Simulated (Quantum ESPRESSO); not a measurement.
## Electronic-structure run, with input and output: K (part 2 of 2)

Continued. System: K (Im-3m, 1 atom in the cell). Method: Kohn-Sham DFT of a periodic cell, r2SCAN, SG15 PBE 1.2, no spin polarisation (Quantum ESPRESSO 7.5); cutoff 952.4 eV, 5×5×5 k-mesh, fermi-dirac of 0.05 eV. The structure derives from a Materials Project entry.

Geometry of the input (Å; fractional positions):
```
-2.6976  2.6976  2.6976
2.6976  -2.6976  2.6976
2.6976  2.6976  -2.6976
K  0.0000  0.0000  0.0000
```

Output, continued
```
     iteration #  8     ecut=    70.00 Ry     beta= 0.50
     Davidson diagonalization with overlap
     ethr =  1.33E-09,  avg # of iterations =  1.0

     End of self-consistent calculation

          k = 0.0000 0.0000 0.0000 (  5281 PWs)   bands (ev):

   -32.2156 -14.7437 -14.7437 -14.7437  -0.6567   6.3474   6.3474   6.3474
     7.2776   7.2776

          k = 0.1732 0.1732 0.0000 (  5239 PWs)   bands (ev):

   -32.2145 -14.7631 -14.7502 -14.7437  -0.1591   5.2668   5.7840   6.7217
     7.0384   7.1660

          k = 0.3464 0.3464 0.0000 (  5251 PWs)   bands (ev):

   -32.2128 -14.7941 -14.7605 -14.7437   1.2247   3.1784   5.1795   7.0258
     7.4064   7.7780

          k = 0.1732-0.0000 0.1732 (  5239 PWs)   bands (ev):

   -32.2145 -14.7631 -14.7502 -14.7437  -0.1591   5.2668   5.7840   6.7217
     7.0384   7.1660

          k = 0.3464 0.1732 0.1732 (  5234 PWs)   bands (ev):

   -32.2131 -14.7838 -14.7588 -14.7480   0.7830   4.1812   4.7419   6.9398
     6.9436   7.7419

          k = 0.5196 0.3464 0.1732 (  5239 PWs)   bands (ev):

   -32.2123 -14.7924 -14.7695 -14.7491   2.3914   2.4973   4.2395   6.5410
     7.4593   7.6850

          k =-0.1732-0.3464 0.1732 (  5234 PWs)   bands (ev):

   -32.2131 -14.7838 -14.7587 -14.7480   0.7830   4.1812   4.7419   6.9398
     6.9436   7.7420

          k = 0.0000-0.1732 0.1732 (  5239 PWs)   bands (ev):

   -32.2145 -14.7631 -14.7502 -14.7437  -0.1591   5.2668   5.7840   6.7217
     7.0384   7.1660

          k = 0.3464-0.0000 0.3464 (  5251 PWs)   bands (ev):

   -32.2128 -14.7941 -14.7605 -14.7437   1.2247   3.1784   5.1795   7.0257
     7.4064   7.7781

          k = 0.5196 0.1732 0.3464 (  5239 PWs)   bands (ev):

   -32.2123 -14.7924 -14.7695 -14.7491   2.3913   2.4973   4.2395   6.5410
     7.4593   7.6851

          k = 0.6928 0.3464 0.3464 (  5239 PWs)   bands (ev):

   -32.2123 -14.7924 -14.7695 -14.7491   2.3914   2.4973   4.2395   6.5410
     7.4594   7.6850

          k = 0.0000-0.3464 0.3464 (  5251 PWs)   bands (ev):

   -32.2128 -14.7941 -14.7605 -14.7437   1.2247   3.1784   5.1795   7.0258
     7.4065   7.7781

          k = 0.1732-0.1732 0.3464 (  5234 PWs)   bands (ev):

   -32.2131 -14.7838 -14.7588 -14.7480   0.7830   4.1812   4.7419   6.9398
     6.9437   7.7420

          k =-0.0000 0.1732 0.1732 (  5239 PWs)   bands (ev):

   -32.2145 -14.7631 -14.7502 -14.7437  -0.1591   5.2668   5.7840   6.7217
     7.0384   7.1660

          k = 0.1732 0.3464 0.1732 (  5234 PWs)   bands (ev):

   -32.2131 -14.7838 -14.7588 -14.7480   0.7830   4.1812   4.7419   6.9398
     6.9436   7.7419

          k = 0.3464 0.5196 0.1732 (  5239 PWs)   bands (ev):

   -32.2123 -14.7924 -14.7695 -14.7491   2.3914   2.4973   4.2395   6.5410
     7.4593   7.6850

          k =-0.3464-0.1732 0.1732 (  5234 PWs)   bands (ev):

   -32.2131 -14.7838 -14.7587 -14.7480   0.7830   4.1812   4.7419   6.9398
     6.9436   7.7419

          k =-0.1732 0.0000 0.1732 (  5239 PWs)   bands (ev):

   -32.2145 -14.7631 -14.7502 -14.7437  -0.1591   5.2668   5.7840   6.7217
     7.0384   7.1660

          k = 0.1732 0.1732 0.3464 (  5234 PWs)   bands (ev):

   -32.2131 -14.7838 -14.7587 -14.7480   0.7830   4.1812   4.7420   6.9398
     6.9436   7.7419

          k = 0.3464 0.3464 0.3464 (  5219 PWs)   bands (ev):

   -32.2125 -14.7851 -14.7617 -14.7617   2.0552   3.5757   3.5757   5.5509
     7.8409   7.8409

          k = 0.5196 0.5196 0.3464 (  5219 PWs)   bands (ev):

   -32.2125 -14.7851 -14.7617 -14.7617   2.0552   3.5757   3.5757   5.5509
     7.8409   7.8412

          k =-0.1732-0.1732 0.3464 (  5234 PWs)   bands (ev):

   -32.2131 -14.7838 -14.7587 -14.7480   0.7830   4.1812   4.7419   6.9398
     6.9437   7.7420

          k = 0.0000 0.0000 0.3464 (  5229 PWs)   bands (ev):

   -32.2136 -14.7655 -14.7569 -14.7569   0.3203   5.2331   5.5621   5.5622
     6.9324   7.7380

          k = 0.3464 0.1732 0.5196 (  5239 PWs)   bands (ev):

   -32.2123 -14.7924 -14.7695 -14.7491   2.3913   2.4973   4.2395   6.5410
     7.4593   7.6851

          k = 0.5196 0.3464 0.5196 (  5219 PWs)   bands (ev):

   -32.2125 -14.7851 -14.7617 -14.7617   2.0552   3.5757   3.5757   5.5509
     7.8409   7.8410

          k = 0.6928 0.5196 0.5196 (  5239 PWs)   bands (ev):

   -32.2123 -14.7924 -14.7695 -14.7491   2.3914   2.4973   4.2395   6.5410
     7.4594   7.6850

          k = 0.0000-0.1732 0.5196 (  5239 PWs)   bands (ev):

   -32.2120 -14.7894 -14.7678 -14.7579   1.6456   3.4752   5.1836   5.4811
     7.0157   7.8284

          k = 0.1732 0.0000 0.5196 (  5239 PWs)   bands (ev):

   -32.2120 -14.7894 -14.7678 -14.7579   1.6456   3.4752   5.1836   5.4811
     7.0156   7.8285

          k =-0.3464 0.1732-0.1732 (  5234 PWs)   bands (ev):

   -32.2131 -14.7837 -14.7587 -14.7480   0.7830   4.1812   4.7420   6.9398
     6.9436   7.7419

          k =-0.1732 0.3464-0.1732 (  5234 PWs)   bands (ev):

   -32.2131 -14.7838 -14.7588 -14.7480   0.7830   4.1812   4.7419   6.9398
     6.9436   7.7419

          k =-0.0000 0.5196-0.1732 (  5239 PWs)   bands (ev):

   -32.2120 -14.7894 -14.7678 -14.7579   1.6456   3.4752   5.1836   5.4811
     7.0157   7.8285

          k =-0.6928-0.1732-0.1732 (  5258 PWs)   bands (ev):

   -32.2112 -14.7845 -14.7845 -14.7613   2.9439   2.9439   3.8841   6.3327
     6.3327   7.6924

          k =-0.5196 0.0000-0.1732 (  5239 PWs)   bands (ev):

   -32.2120 -14.7894 -14.7678 -14.7579   1.6456   3.4752   5.1836   5.4811
     7.0156   7.8285

          k =-0.1732 0.1732 0.0000 (  5239 PWs)   bands (ev):

   -32.2145 -14.7631 -14.7502 -14.7437  -0.1591   5.2668   5.7840   6.7217
     7.0384   7.1660

          k = 0.0000 0.3464 0.0000 (  5229 PWs)   bands (ev):

   -32.2136 -14.7655 -14.7569 -14.7569   0.3203   5.2332   5.5621   5.5622
     6.9324   7.7380

          k = 0.1732 0.5196 0.0000 (  5239 PWs)   bands (ev):

   -32.2120 -14.7894 -14.7678 -14.7579   1.6456   3.4752   5.1836   5.4811
     7.0156   7.8286

          k =-0.5196-0.1732 0.0000 (  5239 PWs)   bands (ev):

   -32.2120 -14.7894 -14.7678 -14.7579   1.6456   3.4752   5.1836   5.4811
     7.0156   7.8285

          k =-0.3464 0.0000 0.0000 (  5229 PWs)   bands (ev):

   -32.2136 -14.7655 -14.7569 -14.7569   0.3203   5.2332   5.5621   5.5622
     6.9324   7.7381

          k =-0.0000 0.3464 0.3464 (  5251 PWs)   bands (ev):

   -32.2128 -14.7941 -14.7605 -14.7437   1.2247   3.1784   5.1795   7.0257
     7.4064   7.7779

          k = 0.1732 0.5196 0.3464 (  5239 PWs)   bands (ev):

   -32.2123 -14.7924 -14.7695 -14.7491   2.3913   2.4973   4.2395   6.5410
     7.4593   7.6849

          k = 0.3464 0.6928 0.3464 (  5239 PWs)   bands (ev):

   -32.2123 -14.7924 -14.7695 -14.7491   2.3913   2.4973   4.2395   6.5410
     7.4594   7.6851

          k =-0.3464 0.0000 0.3464 (  5251 PWs)   bands (ev):

   -32.2128 -14.7941 -14.7605 -14.7437   1.2247   3.1784   5.1795   7.0258
     7.4064   7.7780

          k =-0.1732 0.1732 0.3464 (  5234 PWs)   bands (ev):

   -32.2131 -14.7837 -14.7588 -14.7480   0.7830   4.1812   4.7419   6.9398
     6.9436   7.7420

          k = 0.1732 0.3464 0.5196 (  5239 PWs)   bands (ev):

   -32.2123 -14.7924 -14.7695 -14.7491   2.3913   2.4973   4.2395   6.5410
     7.4593   7.6849

          k = 0.3464 0.5196 0.5196 (  5219 PWs)   bands (ev):

   -32.2125 -14.7851 -14.7617 -14.7617   2.0552   3.5757   3.5757   5.5509
     7.8410   7.8410

          k = 0.5196 0.6928 0.5196 (  5239 PWs)   bands (ev):

   -32.2123 -14.7924 -14.7695 -14.7491   2.3913   2.4973   4.2395   6.5410
     7.4593   7.6850

          k =-0.1732 0.0000 0.5196 (  5239 PWs)   bands (ev):

   -32.2120 -14.7894 -14.7678 -14.7579   1.6456   3.4752   5.1836   5.4811
     7.0156   7.8284

          k = 0.0000 0.1732 0.5196 (  5239 PWs)   bands (ev):

   -32.2120 -14.7894 -14.7678 -14.7579   1.6456   3.4752   5.1836   5.4811
     7.0156   7.8284

          k = 0.3464 0.3464 0.6928 (  5239 PWs)   bands (ev):

   -32.2123 -14.7924 -14.7695 -14.7491   2.3913   2.4973   4.2395   6.5410
     7.4593   7.6849

          k = 0.5196 0.5196 0.6928 (  5239 PWs)   bands (ev):

   -32.2123 -14.7924 -14.7695 -14.7491   2.3913   2.4973   4.2395   6.5410
     7.4594   7.6850

          k = 0.6928 0.6928 0.6928 (  5258 PWs)   bands (ev):

   -32.2112 -14.7845 -14.7845 -14.7613   2.9439   2.9439   3.8842   6.3327
     6.3327   7.6925

          k = 0.0000 0.0000 0.6928 (  5254 PWs)   bands (ev):

   -32.2106 -14.7828 -14.7796 -14.7796   2.7106   3.6243   5.1598   5.1598
     5.4215   8.1746

          k = 0.1732 0.1732 0.6928 (  5258 PWs)   bands (ev):

   -32.2112 -14.7845 -14.7845 -14.7613   2.9439   2.9439   3.8842   6.3327
     6.3327   7.6925

          k =-0.3464 0.3464-0.0000 (  5251 PWs)   bands (ev):

   -32.2128 -14.7941 -14.7605 -14.7437   1.2247   3.1784   5.1795   7.0257
     7.4064   7.7780

          k =-0.1732 0.5196-0.0000 (  5239 PWs)   bands (ev):

   -32.2120 -14.7894 -14.7678 -14.7579   1.6456   3.4752   5.1836   5.4811
     7.0156   7.8284

          k =-0.0000 0.6928-0.0000 (  5254 PWs)   bands (ev):

   -32.2106 -14.7828 -14.7796 -14.7796   2.7106   3.6243   5.1598   5.1598
     5.4215   8.1748

          k =-0.6928 0.0000-0.0000 (  5254 PWs)   bands (ev):

   -32.2106 -14.7828 -14.7796 -14.7796   2.7106   3.6243   5.1598   5.1598
     5.4215   8.1746

          k =-0.5196 0.1732-0.0000 (  5239 PWs)   bands (ev):

   -32.2120 -14.7894 -14.7678 -14.7579   1.6456   3.4752   5.1836   5.4811
     7.0156   7.8284

          k =-0.1732 0.3464 0.1732 (  5234 PWs)   bands (ev):

   -32.2131 -14.7837 -14.7587 -14.7480   0.7830   4.1812   4.7420   6.9398
     6.9436   7.7419

          k = 0.0000 0.5196 0.1732 (  5239 PWs)   bands (ev):

   -32.2120 -14.7894 -14.7678 -14.7579   1.6456   3.4752   5.1836   5.4811
     7.0156   7.8284

          k = 0.1732 0.6928 0.1732 (  5258 PWs)   bands (ev):

   -32.2112 -14.7845 -14.7845 -14.7613   2.9439   2.9439   3.8842   6.3327
     6.3327   7.6924

          k =-0.5196 0.0000 0.1732 (  5239 PWs)   bands (ev):

   -32.2120 -14.7894 -14.7678 -14.7579   1.6456   3.4752   5.1836   5.4811
     7.0156   7.8286

          k =-0.3464 0.1732 0.1732 (  5234 PWs)   bands (ev):

   -32.2131 -14.7837 -14.7588 -14.7480   0.7830   4.1812   4.7419   6.9398
     6.9436   7.7420

     the Fermi energy is     1.6062 ev

!    total energy              =     -56.88280863 Ry
     estimated scf accuracy    <          1.2E-09 Ry
     smearing contrib. (-TS)   =      -0.00088024 Ry
     internal energy E=F+TS    =     -56.88192839 Ry

     The total energy is F=E-TS. E is the sum of the following terms:
     one-electron contribution =     -39.15843917 Ry
     hartree contribution      =      19.81858687 Ry
     xc contribution           =      -8.62894021 Ry
     ewald contribution        =     -28.91313589 Ry

     convergence has been achieved in   8 iterations

     Forces acting on atoms (cartesian axes, Ry/au):

     atom    1 type  1   force =     0.00000000    0.00000000    0.00000000

     Total force =     0.000000     Total SCF correction =     0.000006

     Computing stress (Cartesian axis) and pressure

          total   stress  (Ry/bohr**3)                   (kbar)     P=       -1.08
  -0.00000732  -0.00000000   0.00000000           -1.08       -0.00        0.00
  -0.00000000  -0.00000732   0.00000001           -0.00       -1.08        0.00
   0.00000000   0.00000001  -0.00000732            0.00        0.00       -1.08

=------------------------------------------------------------------------------=
   JOB DONE.
=------------------------------------------------------------------------------=
```

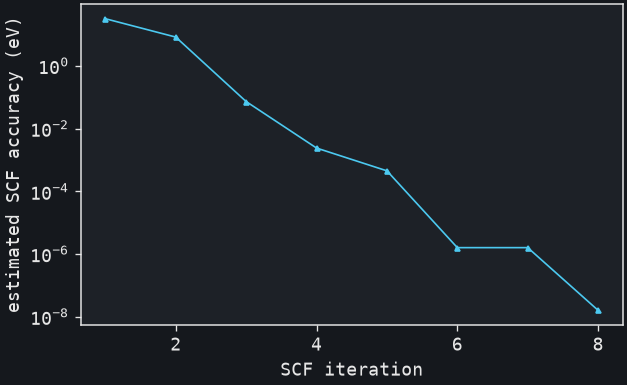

Figure 1. Convergence of the self-consistent field: estimated SCF accuracy against the iteration. The field takes 8 iterations in all.

Results in brief

- outcome: converged
- space group (tolerance 0.01 Å): Im-3m (229)
- electrons treated: 9
- free energy: −773.9300 eV
- Fermi energy of the self-consistent step: 1.606 eV
- gap on the k-point mesh: none (metallic)
- pressure: −0.11 GPa
- largest force (length of the vector): under 0.001 eV/Å
- wall time: 2.4 min (CPU time 4.8 min)
- peak memory: 0.24 GiB

Remarks

Further notes kept with the run: potentials made for another functional; eigenvalues not converged. Points of doubt noted for this run: coarse mesh; potentials made for another functional.

Hardware used: 2 MPI ranks of Arm Neoverse V2. The host was shared with other jobs.
